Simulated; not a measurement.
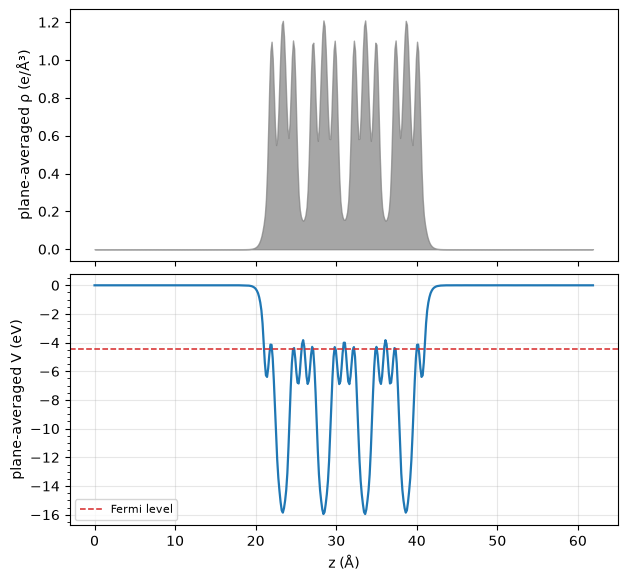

*Te$_{2}$Pt (slab). Plane average of the electrostatic potential energy of an electron and of the valence charge density (pseudo) across the slab.*

The calculation used DFT r2SCAN, scalar-relativistic, plane waves, PAW.

In a PAW calculation such maps are meaningful between the atoms, not at the nuclei.

> Read off the work function of this surface.

The potential is flat in the vacuum, 4.46 eV above the Fermi level; this is the work function, the same on both faces.

> What are the slab's thickness and the vacuum gap?

The outermost nuclei are 18.1 Å apart, in 12 atomic planes; the rest of the cell's height, 43.9 Å, is vacuum.

Run time: a run of the calculation behind this took 1.9 min (wall time) on 8 threads of Arm Neoverse V1. Shared host; development build.
